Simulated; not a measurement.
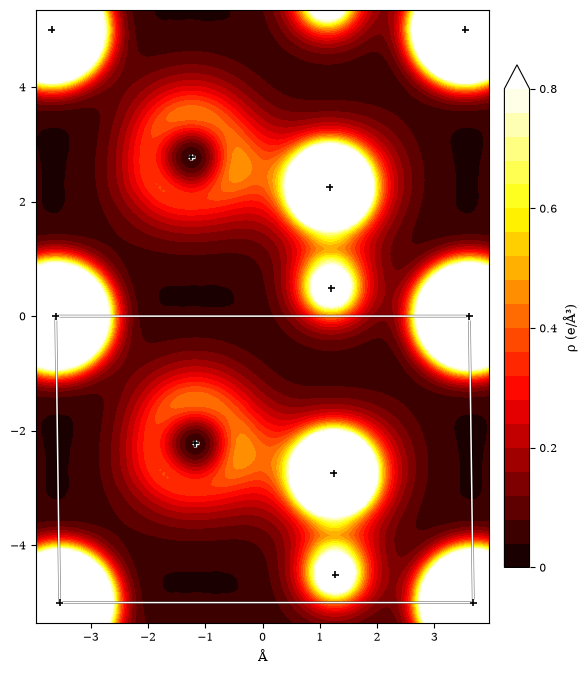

The valence electron density on a plane through atoms (crosses mark nuclei in the plane).

The calculation used an electronic-structure code, DFT, PBEsol, PAW with the program's default frozen-core files, scalar-relativistic.

Candidates:
A. Sb, a = 4.30 Å, b = 4.30 Å, c = 11.23 Å, α = 90.00°, β = 90.00°, γ = 120.00°. Space group R-3m.
B. SrGaSiH, a = 7.22 Å, b = 4.21 Å, c = 5.00 Å, α = 89.79°, β = 90.78°, γ = 89.71°. Space group P1; changed on purpose from its base cell (equal xy, yz and zx shear strains of -1 %, PAW files); computed pressure about −2 GPa in this cell.
C. Ba2HN, a = 4.03 Å, b = 4.03 Å, c = 20.49 Å, α = 90.00°, β = 90.00°, γ = 120.00°. Space group R-3m.

Which candidate gave the map?

Candidate B: SrGaSiH on the (010) plane of the standardised cell, which holds Sr, Ga, Si and H. Ga–H (1.77 Å): ρ at the midpoint is about 0.62 e/Å³. Sr–H (2.46 Å): ρ is about 0.22 e/Å³ halfway.

Cost: 3 timed runs behind this (inputs of 2 to 4 atoms) needed 2.9 to 48 s of wall time each, on one thread of AMD EPYC 7R43 (Zen 3) or AMD EPYC 9R45 (Zen 5). The hosts were shared, and the program was a development build.
